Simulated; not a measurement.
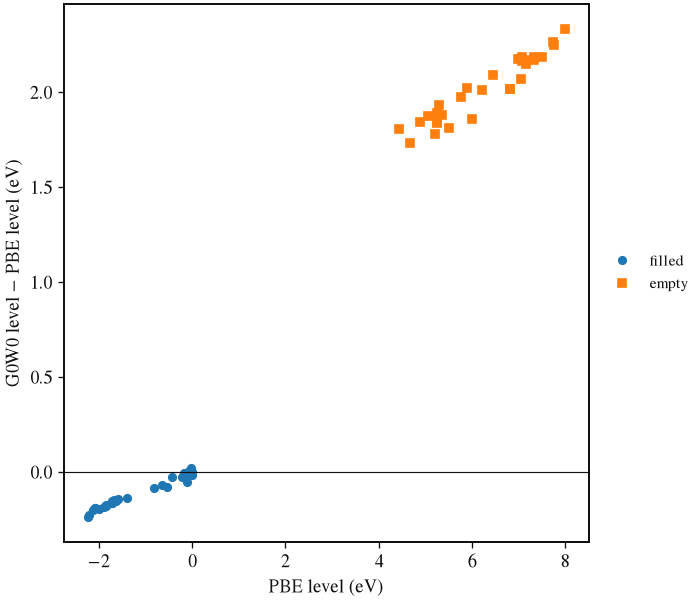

Change of each level from PBE to G0W0 against its PBE energy, both sets counted from their own valence top.

System: fluorite-type PbF2, space group Fm-3m, 3 atoms in the primitive cell, relaxed with r2SCAN+rVV10; cubic a = 5.892 Å. Starting point: PBE, built-in PAW set, no spin polarisation, no spin-orbit coupling, 6×6×6 k mesh, 420 eV cutoff, fixed occupations. Many-body step: G0W0 with empty bands 116, screening cutoff 100 eV and frequency treatment contour deformation.

What does G0W0 do to the gap?

Over the k points that were corrected, the smallest gap goes from 4.44 eV in PBE ((0.17, 0.33, −0.33) to X) to 6.25 eV in G0W0 ((0.17, 0.33, −0.33) to X), a change of +1.81 eV (+41 %).

Is the valence band stretched or squeezed?

Down to 2.2 eV under the top, the filled levels drop by about 0.09 eV more for each eV of depth, so the valence band is stretched by about 9 %.

What are the quasiparticle weights at the band edges?

The quasiparticle weight (renormalisation factor) lies between 0.72 and 0.84 for the top filled and first empty levels.

| k point | PBE direct gap (eV) | G0W0 direct gap (eV) |
| --- | --- | --- |
| X | 4.56 | 6.42 |
| L | 5.07 | 6.92 |
| (0.17, 0.33, −0.33) | 5.75 | 7.73 |

Spin-orbit coupling is left out, which matters for Pb. Bands, cutoffs and mesh are finite, so these values aren't at the basis limit.

Cost: the run behind this (3 atoms in its input) needed 20 s on one NVIDIA H100 GPU, with one thread of AMD EPYC 7R13 (Zen 3). The host was shared with other jobs. The program was a development build.
